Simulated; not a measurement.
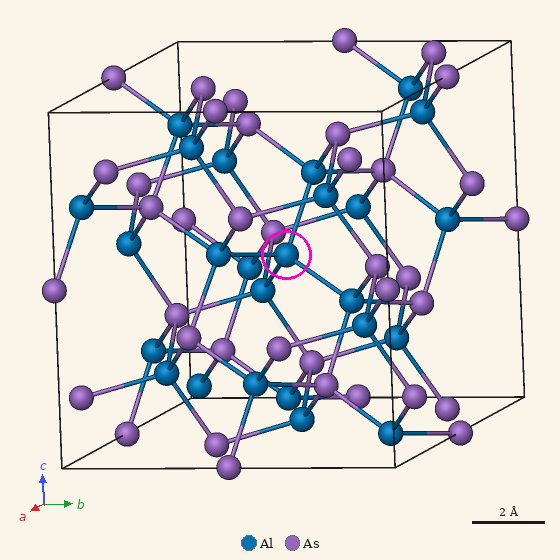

This ball-and-stick model is shown slightly off an axis. The edges of the supercell are marked. The host is AlAs, in a cell of 48 sites, and the cell carries a charge of -2. A ring marks the defect's site.

Q: Which defect is modelled here, and what are its neighbours?

A: Aluminium on an arsenic site (an antisite). It is bonded to four Al in a tetrahedral arrangement at about 2.5 Å.

The atoms were relaxed in the host's cell with DFT PBE, scalar-relativistic, plane waves, PAW.

A run of the PBE relaxation behind this (48 atoms in its input) took 1.8 min (wall time) on 4 threads of Arm Neoverse V1, with a peak memory of 2.8 GiB. The machine was shared with other jobs. The program was a development build.
